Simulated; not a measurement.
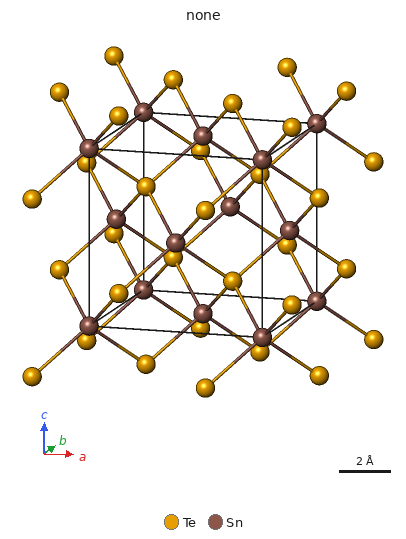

A crystal of SnTe (set up in F-43m), relaxed (cell and atoms) with several dispersion corrections. The picture shows the result with none. The picture is a ball-and-stick view of the conventional cell (4 times the calculation's cell), seen slightly off an axis. Lengths and directions refer to the drawn axes.

Computed with an electronic-structure code: r2SCAN, built-in PAW. (plane-wave cutoff 500 eV; k-point mesh 7 × 7 × 7; occupations fermi-dirac; smearing width 0.05 eV; no spin polarisation; cell and atoms relaxed; force threshold 0.01 eV/Å)

| dispersion correction | volume (Å³/atom) | a (Å) |
| --- | --- | --- |
| none | 46.011 | 7.167 |
| D4 | ? | ? |
| D3(BJ) | 45.412 | 7.135 |
| rVV10 | 45.059 | 7.117 |
| D3(BJ)-ATM | 45.496 | 7.140 |

Estimate the missing row from the others, and compare with the calculation.

Answer. With D4 the volume falls between D3(BJ) (45.412) and D3(BJ)-ATM (45.496). The calculation gives 45.469 Å³/atom (a = 7.138 Å). In order of volume: rVV10 < D3(BJ) < D4 < D3(BJ)-ATM < none; the spread is 2.1 %.

Whether another phase lies lower wasn't checked.

Time and hardware: 5 timed runs behind this (inputs of 2 atoms) took 11 to 22 s of wall time each (median 16 s), on 2 threads of Intel Xeon Platinum 8488C (Sapphire Rapids). For example: r2SCAN cell relaxation, 11 s; r2SCAN+D4 cell relaxation, 14 s; r2SCAN+D3(BJ) cell relaxation, 17 s. This isn't a like-for-like benchmark. The hosts were shared, and the program was a development build.
